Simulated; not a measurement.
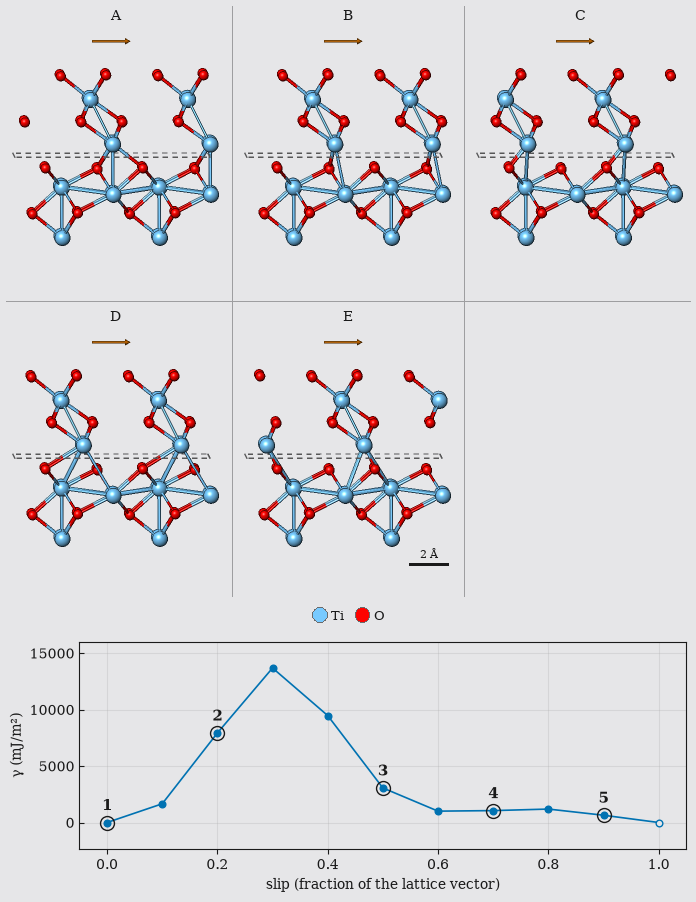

Solid Ti2O3 (P2_1/m): the crystal above a cut along the (0 0 1) plane of the conventional cell (between a plane of O below and one of Ti above, 1.23 Å apart) is slid rigidly by fractions of an in-plane lattice vector 5.06 Å long (a generalised stacking fault). One cut stands in each cell, which starts 14.3 Å high; nothing is relaxed, and the dashed outline marks the cut, the arrow on top the direction of slip. The frames are shuffled; the numbered points of the plot belong to them. Hollow markers are points alike by symmetry, not computed again. The picture is a ball-and-stick view of the layers on both sides of the cut, seen from the side, nearly along the cut plane.

All numbers below come from DFT PBEsol, scalar-relativistic, plane waves, PAW. Set-up: plane-wave cutoff 420 eV; k-point mesh 7 × 11 × 3; occupations gaussian; smearing width 0.03 eV; no spin polarisation. Energies (free energies at the smearing named) are counted from the relaxed crystal.

**Which frame belongs to which numbered point?**

Point 1 is frame A (the slip 0.00, 0 mJ/m²); 2 is frame E (the slip 0.20, 7929 mJ/m²); 3 is frame C (the slip 0.50, 3061 mJ/m²); 4 is frame D (the slip 0.70, 1054 mJ/m²); 5 is frame B (the slip 0.90, 644 mJ/m²). The curve starts and ends at zero, since a full lattice vector restores the crystal. Its highest computed point is 13688 mJ/m² at slip 0.30, which the unstable stacking-fault energy of this rigid path equals or slightly exceeds. A local minimum shows at slip 0.6, which may mark a metastable fault. The path isn't symmetric about half-way. Relaxation across the fault would lower the values.

Cost: 10 of the runs behind this (PBEsol single point; inputs of 20 atoms) needed 21 to 43 s of wall time each (median 29 s), on 2 threads of AMD EPYC 9R45 (Zen 5). Launch command: `dft run input.yaml --threads 2 --pin off --max-ram 5120MiB --backend cpu --events-out ev --progress --plain --runs-dir out`. The hosts were shared, and the program was a development build.
